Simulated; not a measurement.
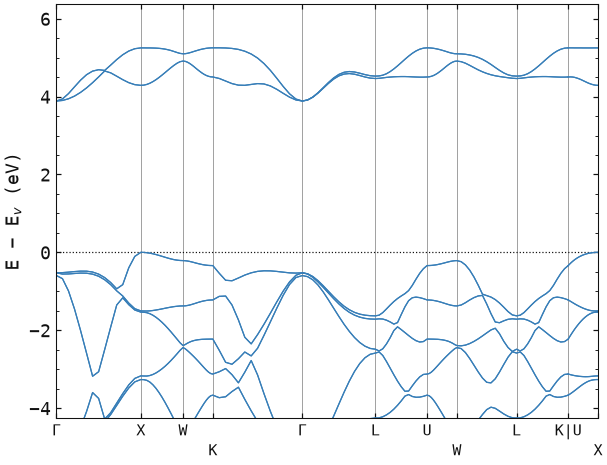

Band structure. Energies are counted from the top of the valence band.

### Which of these calculations gave it?
A. PbS, space group Cmcm (No. 63), 4 atoms in the primitive cell (a = 6.34 Å, b = 6.34 Å, c = 4.28 Å, α = 90.00°, β = 90.00°, γ = 141.71°); r2SCANh
B. AlBiO$_{3}$, space group R3c, 10 atoms in the primitive cell, relaxed with r2SCAN (a = 5.372 Å, c = 13.357 Å (hexagonal axes)); PBE
C. fluorite-type ZrO$_{2}$, space group Fm-3m (No. 225), 3 atoms in the primitive cell (cubic a = 5.090 Å); r2SCAN+SOC
D. hcp Hg, space group P6_3/mmc (No. 194), 2 atoms in the cell, relaxed with r2SCAN+rVV10 (a = 3.235 Å, c = 5.538 Å (hexagonal axes)); PBE

C. The material is gapped. The gap along this path is 3.89 eV and indirect, from the valence-band top at X to the conduction-band bottom at Γ; the smallest direct gap is 4.29 eV, at X. The top valence band spans 1.6 eV and the lowest conduction band 1.0 eV. The direct gaps are 4.29 eV at X, 4.84 eV at K and 6.09 eV at L. A face-centred cubic lattice: the path Γ–X–W–K–Γ–L–U–W–L–K|U–X runs through the special points of its Brillouin zone.

r2SCAN, built-in PAW, spin-orbit coupling, no magnetisation, 7×7×7 k mesh, 500 eV cutoff, Fermi-Dirac smearing of 0.05 eV.

The PAW data sets were made with another functional. LDA, GGA and most meta-GGA functionals understate gaps. The usual form of ZrO2 is monoclinic (baddeleyite).

Wall-clock times: r2SCAN band structure with spin-orbit coupling (3 atoms), 9.8 s on 2 threads; PBE band structure (2 runs, 2 to 10 atoms), 3.1 to 17 s each on 2 to 4 threads; r2SCANh band structure (4 atoms), 19 min on 2 threads. They ran on various AMD EPYC, Arm Neoverse and Intel Xeon processors. This isn't a like-for-like benchmark. The hosts were shared with other jobs. The program was a development build.
